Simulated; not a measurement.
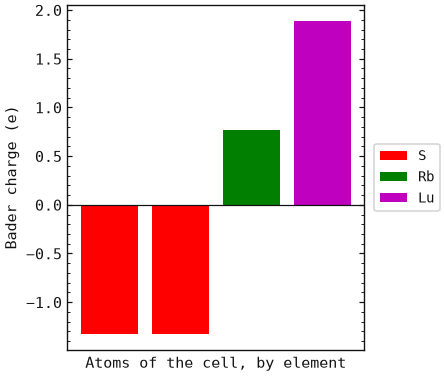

The picture comes from a calculation with the program.

Bader charges of the atoms (positive: electrons lost).

Input of the run:

```
crystal:
  lattice:
    - [1.984554, 3.437341, 0.0]
    - [-1.984554, 3.437341, 0.0]
    - [0.0, -2.291561, 7.570913]
  atoms:
    - { symbol: Lu, position: [0.5, 0.5, 0.5] }
    - { symbol: S, position: [0.2303, 0.2303, 0.6909] }
    - { symbol: S, position: [0.7697, 0.7697, 0.3091] }
    - { symbol: Rb, position: [0.0, 0.0, 0.0] }
  symmetry: { tolerance: 0.0003 }
kpoints:
  mp_grid: { grid: [8, 8, 8], shift: [0, 0, 0] }
  band_path:
    path:
      - [0.0, 0.0, 0.0]
      - [0.0, 0.0, 0.5]
      - [0.31806415, -0.31806415, 0.5]
      - [0.31806415, -0.36387171, 0.18193585]
      - [0.5, 0.0, 0.0]
      - [0.0, 0.0, 0.0]
      - [0.34096793, -0.34096793, 0.0]
      - [0.31806415, -0.34096793, 0.34096793]
      - [0.0, -0.5, 0.5]
      - [0.0, 0.0, 0.0]
    npoints: 6
magnetization:
  spin_polarized: false
scf:
  occupations: { method: fermi_dirac, width: 0.0694 }
  lower_state_search: "off"
  max_iter: 200
hamiltonian:
  pseudopotentials: { kind: paw }
  xc: pbesol
basis:
  ecutwfc: 420
  fft_grid_basis: typed
output:
  forces: true
  stress: true
  eigenvalues: true
  bader: true
  populations: true
  elf: true
  write_potential: true
  volumetric_format: npy
  dos:
    e_range: [-12, 8]
    de: 0.05
    projected: { site_lists: { Lu: [Lu], Rb: [Rb], S: [S] } }
checkpoint:
  read: saved_state
```

What are the charges by element?

Answer. The Bader charges are Lu +1.89 e, Rb +0.77 e and S −1.33 e. Summed over the cell, Lu gives up most (1.9 e) and S takes most (2.7 e).

Spin-orbit coupling is left out, which matters for Lu.

The run behind this (4 atoms in its input) took 43 s of wall time on one thread (processor not recorded). The program was a development build.
